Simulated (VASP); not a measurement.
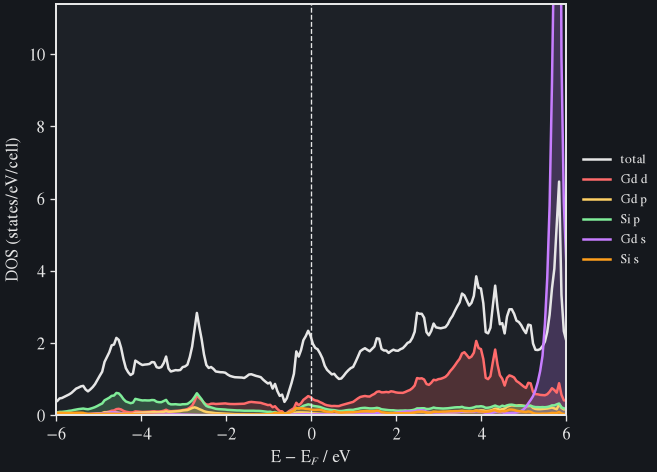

Density of states. Energies are counted from the Fermi level. The partial curves are projected inside the PAW spheres; the rest of the total lies in parts that aren't drawn and between the spheres.

System: AlB2-type GdSi₂, space group P6/mmm, 3 atoms in the cell; a = 4.059 Å, c = 4.071 Å (hexagonal axes).

Level of theory: PBEsol with D4 dispersion, Gd f U = 5 eV, J = 1.0 eV, VASP PAW PBE potentials, release 64 (Gd_3, Si), 4f in core, collinear spin, ferromagnetic start that ends with little or no moment, no spin-orbit coupling, 8×8×7 k mesh in the self-consistent step, 520 eV cutoff, Fermi-Dirac smearing of 0.05 eV; code VASP 6.6.1.

Metal or insulator, and how many states lie at the Fermi level?

Answer. It is a metal. The density of states at the Fermi level is about 2 per eV and cell (mean within 0.25 eV), or 0.67 per atom.

Which states dominate at the Fermi level?

Answer. By projected weight, the states within 0.3 eV of the Fermi level are Gd d (45 %), Si p (27 %) and Si s (18 %).

The density of states was taken on a 12×12×11 mesh with the tetrahedron method. U is put on an f shell that these potentials keep in the core, so it has next to no effect. The PAW data sets were made with another functional. The 4f electrons are frozen in the core as for a trivalent ion, so they carry no moment and show no levels. Spin-orbit coupling is left out, which matters for Gd. The cell comes from a database of computed structures, and whether it is the stable form of this composition wasn't checked.

The VASP run behind this (3 atoms in its input) took 4.5 min of wall time on one MPI rank of Intel Xeon Platinum 8375C (Ice Lake). Launch command: `mpirun -np 1 vasp_std > vasp.out`. The host was shared, so the time is rough.
